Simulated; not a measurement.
**What a change does: geometry relaxation on ScAs**

System: ScAs (Fm-3m, 2 atoms in the cell).
Method of the first run: Kohn-Sham DFT of a periodic cell, BLYP with D3(BJ), all-electron LAPW, scalar-relativistic, no spin polarisation.

The structure derives from an entry of the Crystallography Open Database. Text and figures count atoms from 1; the logs count them from 0 in places.

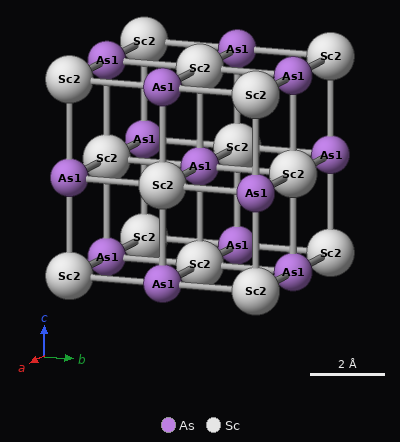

The starting structure (ball-and-stick view of the cell 4 times as large as that of the calculation, set on its symmetry axes, seen slightly off an axis; atoms are numbered from 1 in the order of the input).

**The input, the first run**
```yaml
crystal:
  lattice:
    - [0.0, 2.732, 2.732]
    - [2.732, 0.0, 2.732]
    - [2.732, 2.732, 0.0]
  atoms:
    - { symbol: As, position: [0.5, 0.5, 0.5] }
    - { symbol: Sc, position: [0.0, 0.0, 0.0] }
kpoints:
  mp_grid: { grid: [8, 8, 8] }
scf:
  occupations: { method: fermi_dirac, width: 0.05 }
hamiltonian:
  xc: blyp
  dispersion: d3bj
  pseudopotentials: { kind: all_electron, lapw: { basis_error: 0.001 } }
output:
  forces: true
  stress: true
relax:
  f_tol: 0.005
  max_steps: 60
  cell: {}
```

Command:
```bash
dft run input.yaml --threads 1 --pin off --max-ram 3072MiB --backend cpu --events-out ev --progress --plain --runs-dir out
```

Hardware: 1 thread of Arm Neoverse V1, 24 GiB of memory available, shared host.

**Output, shortened to warnings, some set-up lines, iterations and results (the first run)**
```
Basis set: ecut = 248.929084806478 eV, 339 PW (Γ), exchange–correlation at level 2
Symmetry: 48 space group operations
k-points: 29 of 512
Initial density: superposition of atomic densities (chi_scale 0.1, normalization cell, long waves kept (reshape's long-wave potential 0.00 eV rms))
[...]
SCF iter   1: F=—  HF=-82341.274821 eV  |F-HF|=—  |Δ(HF+E_count)|=         —  Δρ=3.92e-2  dr2=1.18e0  ethr=2.96e-3  ⟨swp⟩=2.0  Hψ=4359  notcnv=0
SCF iter   2: F=—  HF=-82341.151120 eV  |F-HF|=—  |Δ(HF+E_count)|=   1.24e-1  Δρ=1.92e-2  dr2=2.56e-1  ethr=2.96e-3  ⟨swp⟩=3.0  Hψ=2201  notcnv=0
SCF iter   3: F=—  HF=-82340.993064 eV  |F-HF|=—  |Δ(HF+E_count)|=   1.58e-1  Δρ=9.48e-3  dr2=5.59e-2  ethr=6.41e-4  ⟨swp⟩=2.9  Hψ=2235  notcnv=0
SCF iter   4: F=—  HF=-82340.996733 eV  |F-HF|=—  |Δ(HF+E_count)|=         —  Δρ=2.10e-3  dr2=1.50e-3  ethr=3.73e-6  ⟨swp⟩=2.0  Hψ=3551  notcnv=0
SCF iter   5: F=—  HF=-82340.998014 eV  |F-HF|=—  |Δ(HF+E_count)|=   1.28e-3  Δρ=3.34e-4  dr2=3.70e-5  ethr=3.73e-6  ⟨swp⟩=3.0  Hψ=2138  notcnv=0
[... 25 lines ...]
relax step   4: F+E_penalty+E_count = -82341.01819338 eV  Δ(F+E_penalty+E_count) = -4.109e-5 eV  max|allowed force component| = 5.358e-30 eV/Å  Δτ_max = 0.0000 Å  P = -0.008 …
SCF iter   1: F=—  HF=-82341.018194 eV  |F-HF|=—  |Δ(HF+E_count)|=         —  Δρ=4.22e-6  dr2=1.09e-8  ethr=2.79e-11  ⟨swp⟩=4.6  Hψ=3601  notcnv=0
SCF iter   2: F=-82341.018193 eV  HF=-82341.018193 eV  |F-HF|=4.51e-10  |Δ(HF+E_count)|=   4.73e-7  Δρ=1.67e-6  dr2=1.25e-9  ethr=2.72e-11  ⟨swp⟩=3.0  Hψ=2203  notcnv=0
SCF 5 converged in 2 iterations: F = -82341.018193 eV  dr2 = 1.25e-9
relax step   5: F+E_penalty+E_count = -82341.01819333 eV  Δ(F+E_penalty+E_count) = +4.786e-8 eV  max|allowed force component| = 7.264e-30 eV/Å  Δτ_max = 0.0000 Å  P = -0.008 …
basis re-selected at this cell: Δ(F+E_penalty+E_count) = +4.786e-8 eV, ΔP = +0.000 GPa vs the last step (what re-selecting the basis moved, after the strain that the cell walked since its last selection, with what the two solves' SCF thresholds leave and, on support functions, any second-order …
SCF converged after 2 iterations
Free energy (F): -82341.018193 eV
Harris-Foulkes:  -82341.018193 eV  (|F-HF|=4.51e-10)
Internal energy: -82341.016000 eV  (E = F + TS)
E sigma→0 (E₀):  -82341.017097 eV
Entropy (-TS):   -0.002194 eV (-1.097 meV/atom)
Fermi energy:    12.644193 eV
--- Per-component energies (eV) ---
  E_band       = -3571.270147
  E_kinetic    = 83905.581687
  E_xc         = -3365.784129
  E_electrostatic = -162878.585448  (all electrons and nuclei)
  E_disp       = -2.228111  (pairwise vdW)
  E_smearing   = -0.002194  (= −TS)
  E_closure    = 0.000000  (closes the sum)
  E_atoms      = -82328.437835  (free atoms, spherical and without spin; not in F)
  Σ components = -82341.018193   (vs F -82341.018193, Δ=0.00e0)
  Basis errors (estimates in eV, not in F): energy 3.8e-4 per atom: plane waves 3.4e-4 (1.9e-4 summed), levels above the bands 4.1e-17, relativity 1.3e-7, radial functions 3.9e-5, core shells 1.9e-7; eigenvalues (radial functions only) 7.5e-7; not estimated: angular momenta, meshes, grids; target …
--- Forces (eV/Å), atoms counted from 1 ---
  atom   1  As     0.00000000    -0.00000000    -0.00000000
  atom   2  Sc    -0.00000000     0.00000000    -0.00000000
  max |Σ_I F_I| component: 1.07e-29 eV/Å
--- Stress (GPa, compression-positive) ---
       -0.007599      -0.000000      -0.000000
       -0.000000      -0.007599      -0.000000
       -0.000000      -0.000000      -0.007599
  P = ⅓ Tr σ = -0.0076 GPa (-0.076 kbar)
--- Relaxed structure (4 steps of the walk, 4 accepted, 1 SCFs on fresh bases) ---
  F+E_penalty+E_count = -82341.01819333 eV   max|allowed force component| = 7.264e-30 eV/Å   (the final SCF, on the basis selected at the relaxed cell)
  cell:  # Å, volume = 39.0980 Å³
    - [1.592303760279871e-34, 2.693859301304467, 2.693859301304467]
    - [2.693859301304467, -9.044285358389672e-34, 2.693859301304467]
    - [2.693859301304467, 2.693859301304467, -5.095372032895588e-35]
  atoms:
    - { symbol: As, position: [0.49999999999999994, 0.49999999999999994, 0.49999999999999994] }
[...]
```

For the second run the input was changed thus:
```diff
-  xc: blyp
-  dispersion: d3bj
+  xc: rpbe
+  dispersion: d4
```

Predict how the results change.

The total energies belong to different models, so their difference says nothing on which is more stable or more accurate. The volume per atom goes from 19.55 to 19.79 Å³. The functional changes from BLYP to RPBE. The number of SCF iterations is the same.

**Output, shortened to warnings, some set-up lines, iterations and results (the second run)**
```
Basis set: ecut = 251.5345194570239 eV, 339 PW (Γ), exchange–correlation at level 2
Symmetry: 48 space group operations
k-points: 29 of 512
Initial density: superposition of atomic densities (chi_scale 0.1, normalization cell, long waves kept (reshape's long-wave potential 0.00 eV rms))
[...]
SCF iter   1: F=—  HF=-82334.087285 eV  |F-HF|=—  |Δ(HF+E_count)|=         —  Δρ=3.35e-2  dr2=8.53e-1  ethr=2.51e-3  ⟨swp⟩=2.0  Hψ=3983  notcnv=0
SCF iter   2: F=—  HF=-82333.842272 eV  |F-HF|=—  |Δ(HF+E_count)|=   2.45e-1  Δρ=1.49e-2  dr2=1.50e-1  ethr=2.51e-3  ⟨swp⟩=2.8  Hψ=1949  notcnv=0
SCF iter   3: F=—  HF=-82333.847727 eV  |F-HF|=—  |Δ(HF+E_count)|=   5.46e-3  Δρ=5.21e-3  dr2=1.11e-2  ethr=3.27e-5  ⟨swp⟩=2.0  Hψ=3135  notcnv=0
SCF iter   4: F=—  HF=-82333.858172 eV  |F-HF|=—  |Δ(HF+E_count)|=         —  Δρ=2.60e-3  dr2=4.11e-3  ethr=3.27e-5  ⟨swp⟩=2.4  Hψ=1841  notcnv=0
SCF iter   5: F=—  HF=-82333.858229 eV  |F-HF|=—  |Δ(HF+E_count)|=   5.62e-5  Δρ=7.29e-4  dr2=3.11e-4  ethr=1.21e-5  ⟨swp⟩=2.0  Hψ=1849  notcnv=0
[... 25 lines ...]
relax step   4: F+E_penalty+E_count = -82333.86824779 eV  Δ(F+E_penalty+E_count) = -9.050e-6 eV  max|allowed force component| = 4.273e-31 eV/Å  Δτ_max = 0.0000 Å  P = -0.002 …
SCF iter   1: F=—  HF=-82333.868244 eV  |F-HF|=—  |Δ(HF+E_count)|=         —  Δρ=7.71e-6  dr2=4.59e-8  ethr=1.35e-10  ⟨swp⟩=3.2  Hψ=2938  notcnv=0
SCF iter   2: F=-82333.868244 eV  HF=-82333.868244 eV  |F-HF|=6.11e-10  |Δ(HF+E_count)|=   1.10e-8  Δρ=4.53e-6  dr2=1.65e-8  ethr=1.35e-10  ⟨swp⟩=2.1  Hψ=1801  notcnv=0
SCF 5 converged in 2 iterations: F = -82333.868244 eV  dr2 = 1.65e-8
relax step   5: F+E_penalty+E_count = -82333.86824416 eV  Δ(F+E_penalty+E_count) = +3.632e-6 eV  max|allowed force component| = 2.465e-31 eV/Å  Δτ_max = 0.0000 Å  P = -0.002 …
basis re-selected at this cell: Δ(F+E_penalty+E_count) = +3.632e-6 eV, ΔP = +0.000 GPa vs the last step (what re-selecting the basis moved, after the strain that the cell walked since its last selection, with what the two solves' SCF thresholds leave and, on support functions, any second-order …
SCF converged after 2 iterations
Free energy (F): -82333.868244 eV
Harris-Foulkes:  -82333.868244 eV  (|F-HF|=6.11e-10)
Internal energy: -82333.865690 eV  (E = F + TS)
E sigma→0 (E₀):  -82333.866967 eV
Entropy (-TS):   -0.002554 eV (-1.277 meV/atom)
Fermi energy:    12.144333 eV
--- Per-component energies (eV) ---
  E_band       = -1370.936417
  E_kinetic    = 83890.862121
  E_xc         = -3358.663956
  E_electrostatic = -162864.531184  (all electrons and nuclei)
  E_disp       = -1.532672  (pairwise vdW)
  E_smearing   = -0.002554  (= −TS)
  E_closure    = 0.000000  (closes the sum)
  E_atoms      = -82321.119875  (free atoms, spherical and without spin; not in F)
  Σ components = -82333.868244   (vs F -82333.868244, Δ=0.00e0)
  Basis errors (estimates in eV, not in F): energy 3.0e-4 per atom: plane waves 2.6e-4 (1.4e-4 summed), levels above the bands 1.2e-17, relativity 3.7e-8, radial functions 4.2e-5, core shells 2.1e-6; eigenvalues (radial functions only) 7.3e-7; not estimated: angular momenta, meshes, grids; target …
--- Forces (eV/Å), atoms counted from 1 ---
  atom   1  As    -0.00000000     0.00000000    -0.00000000
  atom   2  Sc     0.00000000     0.00000000    -0.00000000
  max |Σ_I F_I| component: 5.42e-31 eV/Å
--- Stress (GPa, compression-positive) ---
       -0.002359      -0.000000      -0.000000
       -0.000000      -0.002359      -0.000000
       -0.000000      -0.000000      -0.002359
  P = ⅓ Tr σ = -0.0024 GPa (-0.024 kbar)
--- Relaxed structure (4 steps of the walk, 4 accepted, 1 SCFs on fresh bases) ---
  F+E_penalty+E_count = -82333.86824416 eV   max|allowed force component| = 2.465e-31 eV/Å   (the final SCF, on the basis selected at the relaxed cell)
  cell:  # Å, volume = 39.5844 Å³
    - [3.853375099877289e-34, 2.7049843481466906, 2.7049843481466906]
    - [2.7049843481466906, 4.2036819271388605e-34, 2.7049843481466906]
    - [2.7049843481466906, 2.7049843481466906, 1.36938123384069e-34]
  atoms:
    - { symbol: As, position: [0.5, 0.5, 0.5] }
[...]
```

**The two runs side by side**

| quantity | the first run | the second run |
| --- | --- | --- |
| outcome | converged | converged |
| free energy per atom (eV) | −41170.5091 | −41166.9341 |
| energy per atom, smearing taken to zero (eV) | −41170.5085 | −41166.9335 |
| pressure (GPa) | −0.01 | 0.00 |
| volume per atom (Å³) | 19.55 | 19.79 |
| largest force (eV/Å) | 0.000 | 0.000 |
| SCF iterations | 25 | 25 |
| irreducible k-points | 29 | 29 |

Wall-clock times with 2 atoms in the input: RPBE+D4 cell relaxation, 17 s on one thread of Intel Xeon Platinum 8375C (Ice Lake); BLYP+D3(BJ) cell relaxation, 22 s on one thread of Arm Neoverse V1. The times give a sense of scale, and aren't a controlled comparison. The machines were shared, so the times are rough. The program was a development build.
